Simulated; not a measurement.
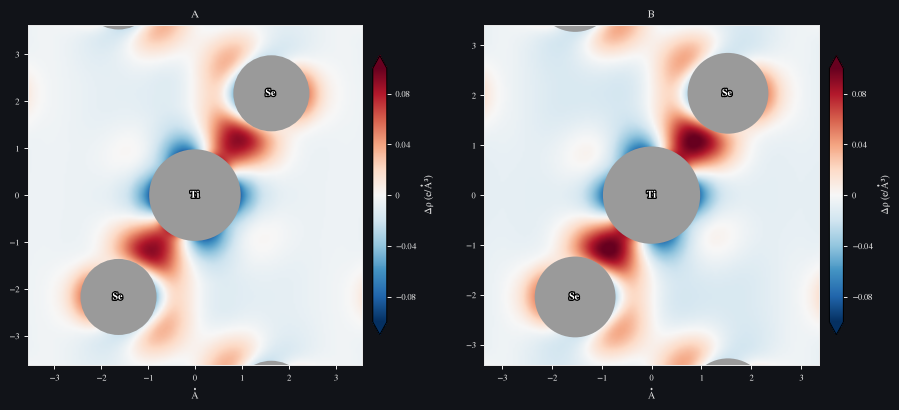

TiSe2: deformation density on the (110) plane of the conventional cell at two volumes, with the same fractional coordinates and one colour scale. Grey discs cover the cores.

Space group P-3m1.

The calculation used an electronic-structure code, DFT PBE, scalar-relativistic, plane waves, PAW.

**How do the two volumes compare, and how does the bonding charge respond?**

A is the larger cell: A has 120 % of the volume of B.
- From B to A, Se–Ti goes from 2.55 to 2.71 Å, and Δρ at its midpoint from +0.1 to +0.09 e/Å³.
- The pressure is 1.4 GPa in B and −9.3 GPa in A.
- Bader charges in B: Ti +1.58 and Se −0.79 e; in A: Ti +1.62 and Se −0.81 e.
- The rearranged charge is 0.20 e an atom in B and 0.21 e in A.
- The scaled cell isn't relaxed: forces reach 1.4 eV/Å.

Run times: 22 s (base cell) and 21 s (scaled cell), on 1 thread of Intel(R) Xeon(R) 6975P-C (Granite Rapids), on a shared host.
